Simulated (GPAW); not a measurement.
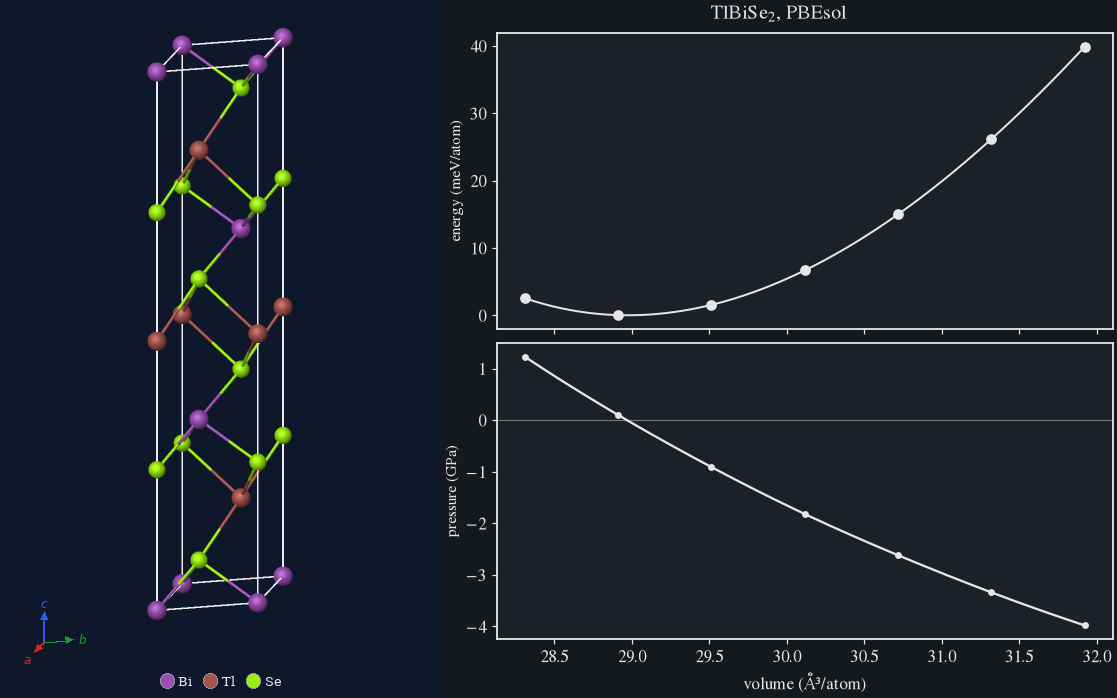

The plot gives the computed energy and pressure against volume for TlBiSe₂, space group R-3m (No. 166). The conventional cell is drawn beside the plot.

Cell as given: a = 7.978 Å, b = 7.978 Å, c = 7.978 Å, α = 31.14°, β = 31.14°, γ = 31.14°; 4 atoms.

Method: PAW DFT in plane waves, on a grid or in atomic orbitals, no spin polarisation; energies at scaled volumes of the given cell, shape and fractions fixed, counted from the fit's minimum, third-order Birch-Murnaghan fit (GPAW 26.7.0). Level: PBEsol.

- k mesh: 5×5×5
- occupations: Fermi–Dirac
- smearing width: 0.05 eV
- potentials: PAW data sets made by gpaw setup for the functional
- wave cutoff: 600 eV
- program settings: basis pw

Q: How stiff is the solid, and where is its volume at rest?

A: A third-order Birch–Murnaghan fit gives V0 = 28.97 Å³/atom, B0 = 51 GPa and B′ = 4.6.

Q: Read off the course of the pressure.

A: It falls from 1.23 GPa at volume 28.31 Å³/atom to −3.98 GPa at 31.92 Å³/atom, and changes sign near 28.97 Å³/atom.

Limits of the calculation: spin-orbit coupling left out, heavy elements; shape and atomic fractions are frozen while scaling, which makes layered, chain and framework solids too stiff.

The computed values:

```
volume (Å³/atom)  energy (meV/atom)  pressure (GPa)
           28.31               2.54            1.23
           28.91               0.02            0.10
           29.51               1.54           -0.91
           30.12               6.67           -1.82
           30.72              15.00           -2.62
           31.32              26.18           -3.34
           31.92              39.91           -3.98
```

Time and hardware: a run of the PBEsol equation of state behind this (4 atoms in its input) took 15 min of wall time on one thread of Arm Neoverse V2. The host was shared, so the time is rough.
